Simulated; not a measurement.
## Geometry relaxation, with input and output: Ge$_{5}$Mo$_{4}$Si$_{3}$ (part 1 of 2)

The run: geometry relaxation of Ge$_{5}$Mo$_{4}$Si$_{3}$ (P4mm, 12 atoms in the cell). Method and program: DFT PBE, scalar-relativistic, plane waves, PAW, no spin polarisation.

The structure derives from an entry of the Crystallography Open Database. It belongs to a series of runs on one base structure; here: 5 of 8 Si sites taken by Ge, cell and atoms relaxed. Figures and captions count atoms from 1; the log counts them from 0 in places.

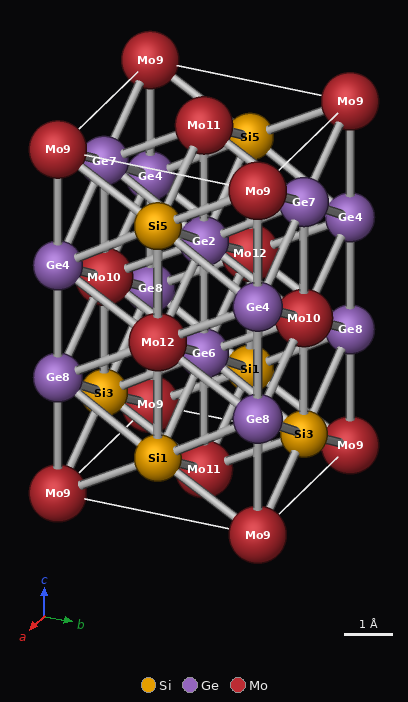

*The structure as given in the input (ball-and-stick view of the cell of the calculation, seen at an oblique angle; atoms are numbered from 1 in the order of the input). An atom can appear more than once, as a periodic image.*

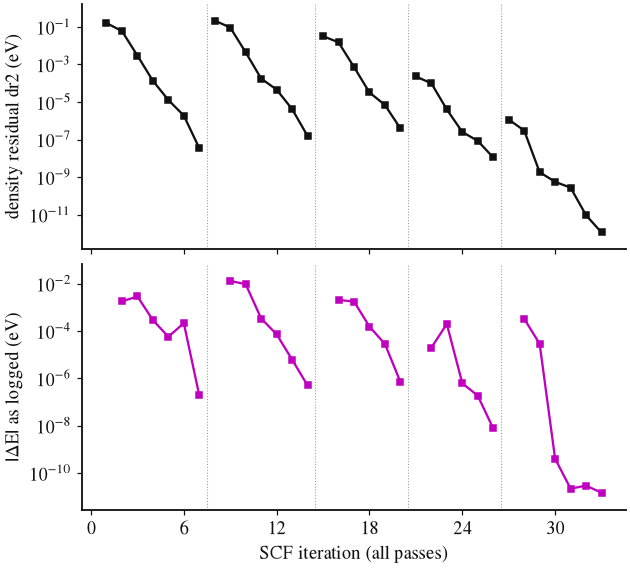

*Convergence of the self-consistent field: density residual dr2 and size of the energy change against the SCF iteration. The dotted lines part the SCF passes of the relaxation: geometry steps, rejected trials and re-solves on a re-selected basis.*

The 5 passes take 6 to 7 iterations each, 33 in all.

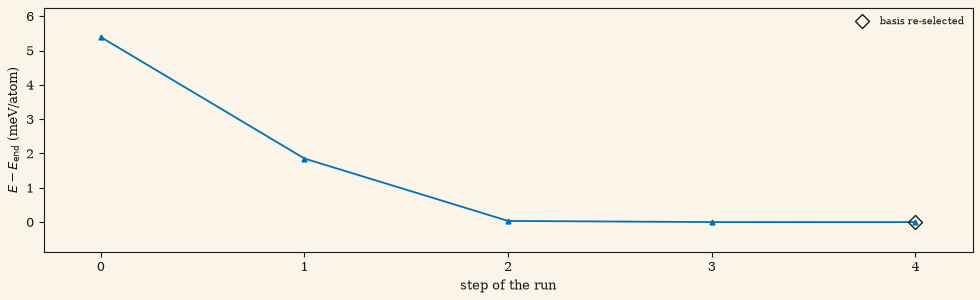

*Progress of the relaxation, step by step (the first geometry is step 0 here and step 1 in the log).*

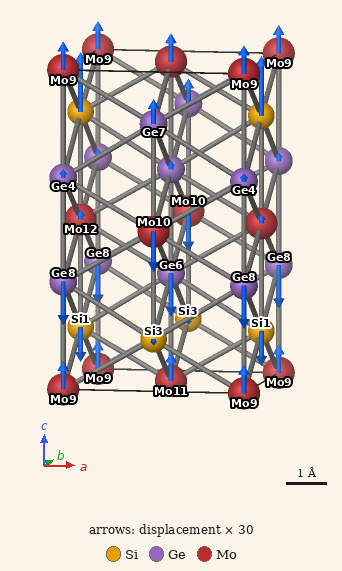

*The starting structure with the displacements as blue arrows, magnified 30 times (ball-and-stick view of the cell of the calculation, seen slightly off an axis).*

Over 3 geometry steps the energy falls by 5.4 meV per atom. The largest force component goes from 0.56 to 0.0057 eV/Å. Pressure: 0.07 GPa at the start and 0.03 GPa at the end. The largest move is that of Si5, 0.051 Å. Largest moves by element: Si 0.051 Å, Ge 0.037 Å, Mo 0.034 Å. The lattice vectors keep their values. Distances before and after: Si1–Si5 2.649 → 2.569 Å, Ge6–Mo11 2.741 → 2.680 Å, Ge7–Mo10 2.741 → 2.797 Å, Ge2–Ge6 2.649 → 2.694 Å. The space group stays P4mm (No. 99). A last SCF at the same geometry on a re-selected plane-wave basis shifts the energy by next to nothing (0.0 meV per atom). (Atoms are counted from 1 in the order of the input.)

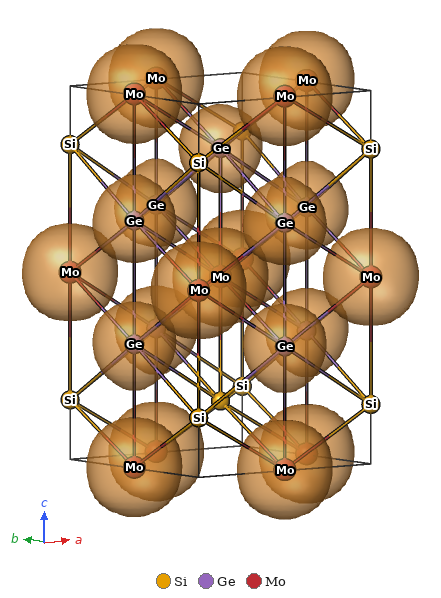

*Isosurface of the valence pseudo-density at 0.5 e/Å³ (orange), seen at an oblique angle. Sticks mark near contacts. The outline is the cell set on symmetry axes.*

At this value the density breaks into separate islands; it holds about 70 % of the electrons treated as valence (semicore included). It is pinched off along the Si–Si (2.57 Å), Si–Ge (2.62 Å), Si–Mo (2.65 Å) and Ge–Mo (2.68 Å) contacts. On the grid the lowest density along these lines, outside the cores, is 0.33 e/Å³ (Si–Si, 2.57 Å), 0.28 e/Å³ (Si–Ge, 2.62 Å), 0.37 e/Å³ (Si–Mo, 2.65 Å) and 0.37 e/Å³ (Ge–Mo, 2.68 Å). Core electrons are frozen (PAW), so the fields are smoothed inside the atomic spheres.

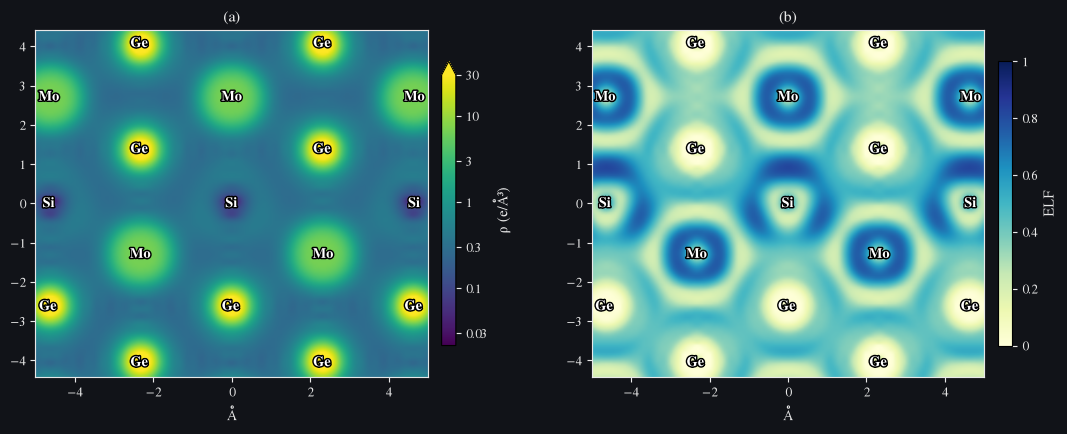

*(a) valence pseudo-density; (b) ELF on the (010) plane of the conventional cell.*

The section cuts through Si, Ge and Mo sites. Si–Ge (2.62 Å): ρ at the midpoint is about 0.37 e/Å³, with its minimum of 0.28 e/Å³ about 1.1 Å from Si; the ELF is about 0.40 at the midpoint. Si–Mo (2.66 Å): ρ is about 0.38 e/Å³ halfway; the ELF is about 0.45 at the midpoint. Ge–Mo (2.70 Å): the density is about 0.35 e/Å³ at the midpoint; the ELF is about 0.40 at the midpoint (no shared electron pair). Ge–Ge (2.69 Å): ρ at the midpoint is about 0.29 e/Å³; the ELF is about 0.35 at the midpoint; no localised pair between them. Si–Ge (2.71 Å): ρ is about 0.29 e/Å³ halfway; the ELF is about 0.50 at the midpoint. Away from the nuclei the density in this plane falls to 0.24 e/Å³ at its lowest. The strong features right at Mo lie inside the PAW spheres (semicore, d or f shells) and say nothing about bonding.

The input and output of the run follow.

**Input**
```yaml
crystal:
  lattice:
    - [3.2917881014, -3.2917881014, 0.0]
    - [-3.2917881014, -3.2917881014, 0.0]
    - [0.0, 0.0, -8.1310013456]
  atoms:
    - { symbol: Si, position: [0.0, 0.5, 0.162912837] }
    - { symbol: Ge, position: [0.5, 0.5, 0.662912837] }
    - { symbol: Si, position: [0.5, 1.0, 0.162912837] }
    - { symbol: Ge, position: [0.0, 1.0, 0.662912837] }
    - { symbol: Si, position: [0.0, 0.5, 0.837087163] }
    - { symbol: Ge, position: [0.5, 0.5, 0.337087163] }
    - { symbol: Ge, position: [0.5, 1.0, 0.837087163] }
    - { symbol: Ge, position: [0.0, 1.0, 0.337087163] }
    - { symbol: Mo, position: [0.0, 0.0, 0.0] }
    - { symbol: Mo, position: [0.5, 0.0, 0.5] }
    - { symbol: Mo, position: [0.5, 0.5, 0.0] }
    - { symbol: Mo, position: [0.0, 0.5, 0.5] }
basis:
  ecutwfc: 420
kpoints:
  mp_grid: { grid: [8, 8, 6] }
hamiltonian:
  xc: pbe
scf:
  occupations: { method: gaussian, width: 0.1 }
output:
  forces: true
  stress: true
  eigenvalues: true
  write_density: true
  write_potential: true
  elf: true
  volumetric_format: npy
relax:
  adjacent_minimum: "off"
  f_tol: 0.015
  max_steps: 60
  cell: { stress_tol: 0.15 }
```

Launch command:
```bash
dft run input.yaml --threads 2 --pin off --max-ram 5120MiB --backend cpu --events-out ev --progress --plain --runs-dir out
```

**The program's output**
```
Engine: dft, x86_64-unknown-linux-gnu
Pseudopotentials: kind: paw
Pseudopotential: Si, paw, valence charge 4, recommended cutoff 420 eV (normal), Si.paw
Pseudopotential: Ge, paw, valence charge 14, recommended cutoff 420 eV (normal), Ge.paw
Pseudopotential: Mo, paw, valence charge 14, recommended cutoff 420 eV (normal), Mo.paw
Functional definition: PBE
  parameter kappa = 0.804
  parameter beta = 0.06672455060314922
  exchange = pbe_x(kappa = kappa, mu = beta*pi^2/3)
  correlation = pbe_c(beta = beta)
Crystal: 12 atoms, lattice volume = 176.213 Å³
Basis set: ecut = 420 eV, 3427 PW (Γ), exchange–correlation on 64×64×120 points (8 copies of the dense FFT grid, shifted against one another)
Bands: 83, of which v1, the nominal top of the filled ones, is band 69 counted from 1 (68 counted from 0)
Symmetry: 8 space group operations
Space group: P4mm (ITA 99), of the structure as read, at distance tolerance 5.6e-5 Å
k-points: 60 of 384 (time reversal used)
Non-local potential: Si, projectors of the file, l = 0: 2, l = 1: 2, l = 2: 2
Non-local potential: Ge, projectors of the file, l = 0: 2, l = 1: 2, l = 2: 3, l = 3: 1
Non-local potential: Mo, projectors of the file, l = 0: 3, l = 1: 2, l = 2: 2, l = 3: 1
PAW form: soft (Blöchl's): semilocal exchange-correlation on the pseudo side does not see the compensation charge
PAW one-centre angular grid: Si, 110 points (default); XC on 64 Gauss nodes
PAW one-centre angular grid: Ge, 590 points (default); XC on 64 Gauss nodes
PAW one-centre angular grid: Mo, 590 points (default); XC on 64 Gauss nodes
Initial density: superposition of atomic densities (neutral atoms: chi_scale 0, normalization atom), corrected by the library's trained network
Initial wavefunctions: pseudopotential atomic-orbital guess
Functional: x = pbe(κ = 0.804, μ = 0.2195149727645171), c = pbe(β = 0.06672455060314922)
SCF iter   1: F=—  HF=-43209.349481 eV  |F-HF|=—  |Δ(HF+E_count)|=         —  Δρ=4.59e-3  dr2=1.59e-1  ethr=1.77e-3  ⟨swp⟩=6.1  Hψ=17513  notcnv=0  defer=1
preconditioner: auto → Kerker (q_TF=auto, 2.619 Å⁻¹)  [metal: Δε(μ)=0.005 eV  Ē_g=16.501 eV  σ=0.100 eV  W_gap=0.03  n_scr=46 (ndim 8)  ℏωp=28.8 eV  f_vac=0.000  D(μ)=1.91/eV (n_scr^D=6)]
SCF iter   2: F=—  HF=-43209.347705 eV  |F-HF|=—  |Δ(HF+E_count)|=   1.78e-3  Δρ=2.51e-3  dr2=5.94e-2  ethr=1.15e-4  ⟨swp⟩=1.0  Hψ=5760  notcnv=0  defer=1
SCF iter   3: F=—  HF=-43209.344816 eV  |F-HF|=—  |Δ(HF+E_count)|=   2.89e-3  Δρ=4.20e-4  dr2=2.94e-3  ethr=4.30e-5  ⟨swp⟩=1.8  Hψ=4916  notcnv=0  defer=1
SCF iter   4: F=—  HF=-43209.344527 eV  |F-HF|=—  |Δ(HF+E_count)|=   2.89e-4  Δρ=1.86e-4  dr2=1.34e-4  ethr=2.13e-6  ⟨swp⟩=2.7  Hψ=7868  notcnv=0  defer=1
SCF iter   5: F=—  HF=-43209.344469 eV  |F-HF|=—  |Δ(HF+E_count)|=   5.72e-5  Δρ=9.74e-5  dr2=1.27e-5  ethr=9.73e-8  ⟨swp⟩=2.0  Hψ=7746  notcnv=0  defer=1
SCF iter   6: F=—  HF=-43209.344684 eV  |F-HF|=—  |Δ(HF+E_count)|=   2.15e-4  Δρ=2.36e-5  dr2=1.88e-6  ethr=9.17e-9  ⟨swp⟩=2.0  Hψ=7756  notcnv=0  defer=1
SCF iter   7: F=-43209.344684 eV  HF=-43209.344684 eV  |F-HF|=8.70e-9  |Δ(HF+E_count)|=   1.88e-7  Δρ=4.77e-6  dr2=3.45e-8  ethr=7.25e-11  ⟨swp⟩=11.3  Hψ=33173  notcnv=0
SCF 1 converged in 7 iterations: F = -43209.344684 eV  dr2 = 3.45e-8
  greatest PAW one-centre occupation: 0.998 electrons in one spin orbital (limit 2), on the Ge atom at site 6 (counted from 0), in its partial waves of l = 2
relax step   1: F+E_penalty+E_count = -43209.34468381 eV  Δ(F+E_penalty+E_count) = +0.000e0 eV  max|allowed force component| = 5.598e-1 eV/Å  Δτ_max = 0.0000 Å  P = +0.066 GPa  Ω = 176.213 Å³  (7 SCF iters, dr2 threshold 1.00e-7 eV, accepted)
Crystal: 12 atoms, lattice volume = 176.413 Å³
Basis set: ecut = 420 eV, 3411 PW (Γ), exchange–correlation on 64×64×120 points (8 copies of the dense FFT grid, shifted against one another)
Initial density: handed on by an earlier stage of this run
Initial wavefunctions: those handed on with the density
iter 1 solved again at ethr=1.49e-4 eV; its pass at ethr=3.10e-3 eV (dr2=2.06e-1 eV) is discarded
SCF iter   1: F=—  HF=-43209.409978 eV  |F-HF|=—  |Δ(HF+E_count)|=         —  Δρ=6.70e-3  dr2=2.14e-1  ethr=1.49e-4  ⟨swp⟩=1.0  Hψ=18711  notcnv=0
preconditioner: auto → Kerker (q_TF=auto, 2.619 Å⁻¹)  [metal: Δε(μ)=0.027 eV  Ē_g=16.478 eV  σ=0.100 eV  W_gap=0.15  n_scr=46 (ndim 8)  ℏωp=28.8 eV  f_vac=0.000  D(μ)=1.74/eV (n_scr^D=2)]
SCF iter   2: F=—  HF=-43209.396907 eV  |F-HF|=—  |Δ(HF+E_count)|=   1.31e-2  Δρ=3.86e-3  dr2=9.20e-2  ethr=1.49e-4  ⟨swp⟩=1.0  Hψ=4980  notcnv=0
SCF iter   3: F=—  HF=-43209.387425 eV  |F-HF|=—  |Δ(HF+E_count)|=   9.48e-3  Δρ=6.18e-4  dr2=4.38e-3  ethr=6.66e-5  ⟨swp⟩=1.7  Hψ=5187  notcnv=0
SCF iter   4: F=—  HF=-43209.387089 eV  |F-HF|=—  |Δ(HF+E_count)|=   3.36e-4  Δρ=2.85e-4  dr2=1.75e-4  ethr=3.17e-6  ⟨swp⟩=2.7  Hψ=7489  notcnv=0
SCF iter   5: F=—  HF=-43209.387161 eV  |F-HF|=—  |Δ(HF+E_count)|=   7.22e-5  Δρ=1.23e-4  dr2=4.53e-5  ethr=1.27e-7  ⟨swp⟩=2.0  Hψ=8016  notcnv=0
SCF iter   6: F=—  HF=-43209.387155 eV  |F-HF|=—  |Δ(HF+E_count)|=   6.16e-6  Δρ=2.87e-5  dr2=4.15e-6  ethr=3.28e-8  ⟨swp⟩=2.1  Hψ=7221  notcnv=0
SCF iter   7: F=-43209.387154 eV  HF=-43209.387154 eV  |F-HF|=1.15e-7  |Δ(HF+E_count)|=   4.98e-7  Δρ=5.80e-6  dr2=1.54e-7  ethr=8.70e-10  ⟨swp⟩=11.2  Hψ=33402  notcnv=0
SCF 2 converged in 7 iterations: F = -43209.387154 eV  dr2 = 1.54e-7
relax step   2: F+E_penalty+E_count = -43209.38715412 eV  Δ(F+E_penalty+E_count) = -4.247e-2 eV  max|allowed force component| = 3.943e-1 eV/Å  Δτ_max = 0.0603 Å  P = -0.006 GPa  Ω = 176.413 Å³  energy of the carried Pulay correction = -5.424e-5 eV  (7 SCF iters, dr2 threshold 1.20e-6 eV, accepted)
Crystal: 12 atoms, lattice volume = 176.308 Å³
iter 1 solved again at ethr=2.29e-5 eV; its pass at ethr=3.10e-3 eV (dr2=3.16e-2 eV) is discarded
SCF iter   1: F=—  HF=-43209.412663 eV  |F-HF|=—  |Δ(HF+E_count)|=         —  Δρ=2.49e-3  dr2=3.19e-2  ethr=2.29e-5  ⟨swp⟩=1.9  Hψ=17137  notcnv=0
preconditioner: auto → Kerker (q_TF=auto, 2.619 Å⁻¹)  [metal: Δε(μ)=0.005 eV  Ē_g=16.488 eV  σ=0.100 eV  W_gap=0.03  n_scr=46 (ndim 8)  ℏωp=28.8 eV  f_vac=0.000  D(μ)=1.61/eV (n_scr^D=2)]
SCF iter   2: F=—  HF=-43209.410612 eV  |F-HF|=—  |Δ(HF+E_count)|=   2.05e-3  Δρ=1.47e-3  dr2=1.49e-2  ethr=2.29e-5  ⟨swp⟩=1.0  Hψ=4980  notcnv=0
SCF iter   3: F=—  HF=-43209.408855 eV  |F-HF|=—  |Δ(HF+E_count)|=   1.76e-3  Δρ=2.67e-4  dr2=7.27e-4  ethr=1.08e-5  ⟨swp⟩=2.0  Hψ=5549  notcnv=0
SCF iter   4: F=—  HF=-43209.409008 eV  |F-HF|=—  |Δ(HF+E_count)|=   1.53e-4  Δρ=1.21e-4  dr2=3.19e-5  ethr=5.27e-7  ⟨swp⟩=2.0  Hψ=8160  notcnv=0
SCF iter   5: F=—  HF=-43209.408979 eV  |F-HF|=—  |Δ(HF+E_count)|=   2.82e-5  Δρ=5.05e-5  dr2=6.89e-6  ethr=2.31e-8  ⟨swp⟩=2.0  Hψ=8093  notcnv=0
SCF iter   6: F=-43209.408978 eV  HF=-43209.408979 eV  |F-HF|=1.90e-7  |Δ(HF+E_count)|=   7.01e-7  Δρ=1.24e-5  dr2=3.88e-7  ethr=8.70e-10  ⟨swp⟩=8.6  Hψ=34532  notcnv=0
SCF 3 converged in 6 iterations: F = -43209.408978 eV  dr2 = 3.88e-7
relax step   3: F+E_penalty+E_count = -43209.40897841 eV  Δ(F+E_penalty+E_count) = -2.182e-2 eV  max|allowed force component| = 5.137e-2 eV/Å  Δτ_max = 0.0195 Å  P = -0.043 GPa  Ω = 176.308 Å³  energy of the carried Pulay correction = -2.579e-5 eV  (6 SCF iters, dr2 threshold 1.20e-6 eV, accepted)
Crystal: 12 atoms, lattice volume = 176.270 Å³
iter 1 solved again at ethr=1.54e-7 eV; its pass at ethr=3.10e-3 eV (dr2=2.13e-4 eV) is discarded
SCF iter   1: F=—  HF=-43209.409204 eV  |F-HF|=—  |Δ(HF+E_count)|=         —  Δρ=2.90e-4  dr2=2.27e-4  ethr=1.54e-7  ⟨swp⟩=2.0  Hψ=20298  notcnv=0
preconditioner: auto → Kerker (q_TF=auto, 2.619 Å⁻¹)  [metal: Δε(μ)=0.007 eV  Ē_g=16.489 eV  σ=0.100 eV  W_gap=0.04  n_scr=46 (ndim 8)  ℏωp=28.8 eV  f_vac=0.000  D(μ)=1.59/eV (n_scr^D=2)]
SCF iter   2: F=—  HF=-43209.409184 eV  |F-HF|=—  |Δ(HF+E_count)|=   1.98e-5  Δρ=1.73e-4  dr2=9.82e-5  ethr=1.54e-7  ⟨swp⟩=1.0  Hψ=4980  notcnv=0
SCF iter   3: F=—  HF=-43209.409381 eV  |F-HF|=—  |Δ(HF+E_count)|=   1.97e-4  Δρ=2.42e-5  dr2=3.99e-6  ethr=7.11e-8  ⟨swp⟩=2.0  Hψ=6275  notcnv=0
SCF iter   4: F=—  HF=-43209.409380 eV  |F-HF|=—  |Δ(HF+E_count)|=   6.20e-7  Δρ=1.11e-5  dr2=2.52e-7  ethr=2.89e-9  ⟨swp⟩=2.0  Hψ=8158  notcnv=0
iter 5 did not close the SCF: its close was put off for the readings that it lacked (scf_convergence_deferred on its scf_iter line)
SCF iter   5: F=-43209.409380 eV  HF=-43209.409380 eV  |F-HF|=6.29e-8  |Δ(HF+E_count)|=   1.84e-7  Δρ=5.07e-6  dr2=8.44e-8  ethr=1.83e-10  ⟨swp⟩=2.0  Hψ=7783  notcnv=0
SCF iter   6: F=-43209.409380 eV  HF=-43209.409380 eV  |F-HF|=1.00e-8  |Δ(HF+E_count)|=   7.61e-9  Δρ=1.15e-6  dr2=1.11e-8  ethr=6.12e-11  ⟨swp⟩=6.0  Hψ=26374  notcnv=0
SCF 4 converged in 6 iterations: F = -43209.409380 eV  dr2 = 1.11e-8
relax step   4: F+E_penalty+E_count = -43209.40937991 eV  Δ(F+E_penalty+E_count) = -4.015e-4 eV  max|allowed force component| = 5.686e-3 eV/Å  Δτ_max = 0.0039 Å  P = +0.028 GPa  Ω = 176.270 Å³  energy of the carried Pulay correction = -1.539e-5 eV  (6 SCF iters, dr2 threshold 1.66e-7 eV, accepted)
Initial wavefunctions: pseudopotential atomic-orbital guess (no wavefunctions were taken with the density)
iter 1 solved again at ethr=1.34e-7 eV; its pass at ethr=3.10e-3 eV (dr2=1.84e-4 eV) is discarded
```

Run time: a run of the PBE cell relaxation behind this (12 atoms in its input) took 3.1 min on 2 threads of Intel Xeon Platinum 8488C (Sapphire Rapids), with a peak memory of 0.99 GiB. The host was shared, so the time is rough. The program was a development build.
